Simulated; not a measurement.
Consider CaP2Pd2.

The calculation's input:

```
crystal:
  lattice:
    - [-2.0183282899, 2.0183282899, 4.7422209933]
    - [2.0183282899, -2.0183282899, 4.7422209933]
    - [2.0183282899, 2.0183282899, -4.7422209933]
  atoms:
    - { symbol: Ca, position: [0.0, 0.0, 0.0] }
    - { symbol: P, position: [0.6115237845, 0.6115237845, 0.0] }
    - { symbol: P, position: [0.3884762155, 0.3884762155, 0.0] }
    - { symbol: Pd, position: [0.75, 0.25, 0.5] }
    - { symbol: Pd, position: [0.25, 0.75, 0.5] }
basis:
  ecutwfc: 420
kpoints:
  mp_grid: { grid: [12, 12, 12] }
hamiltonian:
  xc: pbe
scf:
  occupations: { method: gaussian, width: 0.1 }
output:
  forces: true
  stress: true
  eigenvalues: true
  write_density: true
  write_potential: true
  elf: true
  volumetric_format: npy
relax:
  adjacent_minimum: "off"
  f_tol: 0.01
  max_steps: 30
  cell: { stress_tol: 0.1, fix: [volume] }
```

Launched as:

```sh
dft run input.yaml --threads 1 --pin off --max-ram 2560MiB --backend cpu --events-out ev --progress --plain --runs-dir out
```

Below, planes, directions and counts refer to the conventional cell (a = 4.03 Å, b = 4.03 Å, c = 9.54 Å, α = 90.00°, β = 90.00°, γ = 90.00°).

The fields are those of the relaxed geometry.

Space group I4/mmm; a structure from a database of computed crystals, not necessarily the ambient phase; changed on purpose from its base cell (volume × 0.91, shape and atoms relaxed); computed pressure about 13 GPa in this cell.

These are results of an electronic-structure code, DFT PBE, scalar-relativistic, plane waves, PAW, not measurements.

### What will maps of the valence pseudo-density and electron localisation function show?

P–Pd (2.41 Å): ρ is about 0.53 e/Å³ halfway; the ELF peaks at about 0.80 in the valence shell of P, 0.8 Å from its nucleus, and is about 0.35 at the midpoint.
Ca–Pd (3.12 Å): ρ is about 0.14 e/Å³ halfway, with its minimum of 0.12 e/Å³ about 1.4 Å from Ca; the ELF is about 0.15 at the midpoint (no shared electron pair shows on this line).

### Does the calculation give a band gap?

It has no gap at the Fermi level at this level of theory.

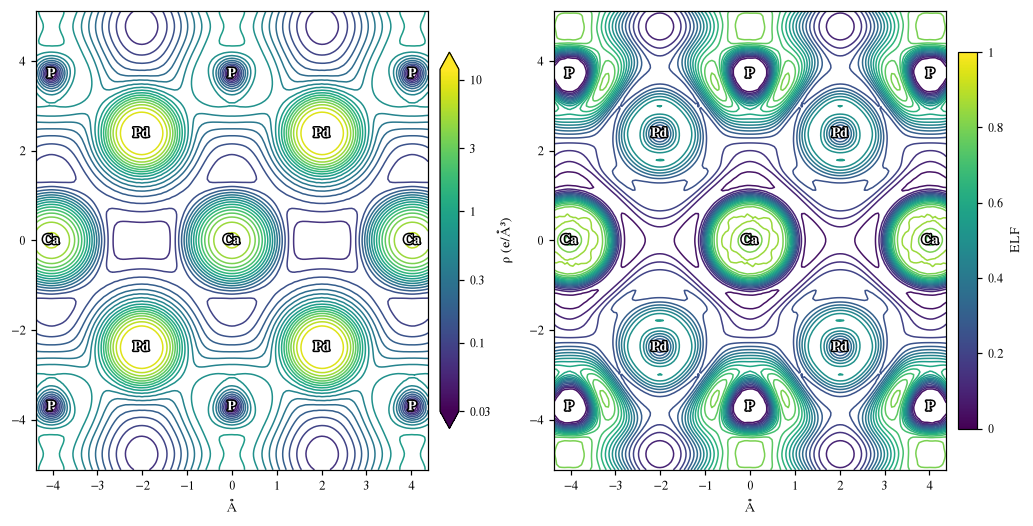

Computed valence pseudo-density and electron localisation function on the (010) plane of the conventional cell, in this order. 

Timing: the PBE fixed-volume relaxation behind this (5 atoms in its input) needed 82 s on one thread of Intel Xeon Platinum 8488C (Sapphire Rapids), with a peak memory of 0.65 GiB. The host was shared with other jobs. The program was a development build.
